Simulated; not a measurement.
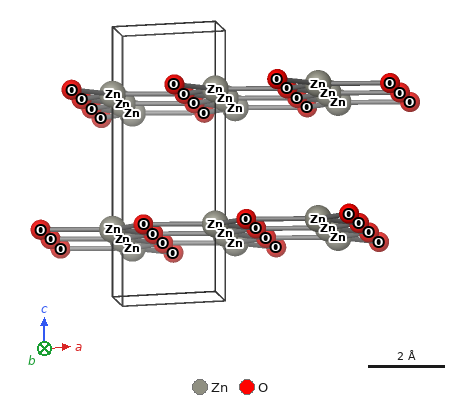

The starting point is a symmetric starting cell of ZnO. A ball-and-stick model of the cell of the calculation, repeated 2 × 2 × 1 with one cell outlined, seen from a free direction.

Level of theory: DFT PBE, scalar-relativistic, plane waves, PAW. Settings: plane-wave cutoff 420 eV; k-point mesh 9 × 9 × 4; occupations gaussian; smearing width 0.02 eV; no spin polarisation.

Change: The cell is strained by −1.9 % along c and +4.1 % across it (volume +6.4 %), the atoms keeping their fractional coordinates. No relaxation follows. The starting cell wasn't computed here and needn't be at equilibrium, so the pressure needn't be due to the change alone.

What does the calculation give for the changed structure?

Near-neighbour distances before and after: O–Zn 1.898 → 1.977 Å. The space group stays P6_3/mmc (No. 194). The pressure is −9.3 GPa (not all of it need come from the change, since the unchanged cell can be under pressure at this level too). The principal stresses (compression positive) are 0.2 GPa along c and −14.0 GPa across it. All forces vanish by symmetry.

Drawn alike, the variant:

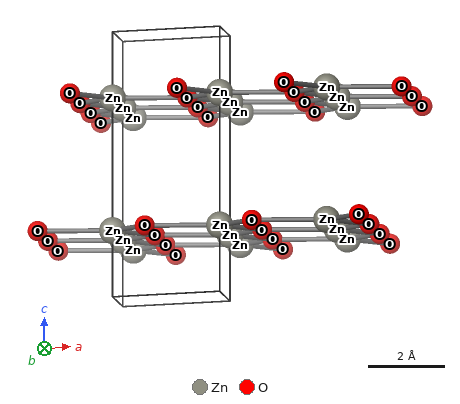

The PBE single point behind this (4 atoms in its input) needed 6.9 s on one thread (processor not recorded). Command: `dft run input.yaml --threads 1 --pin off --max-ram 1331MiB --backend cpu --events-out ev --progress --plain --runs-dir out`. The program was a development build.
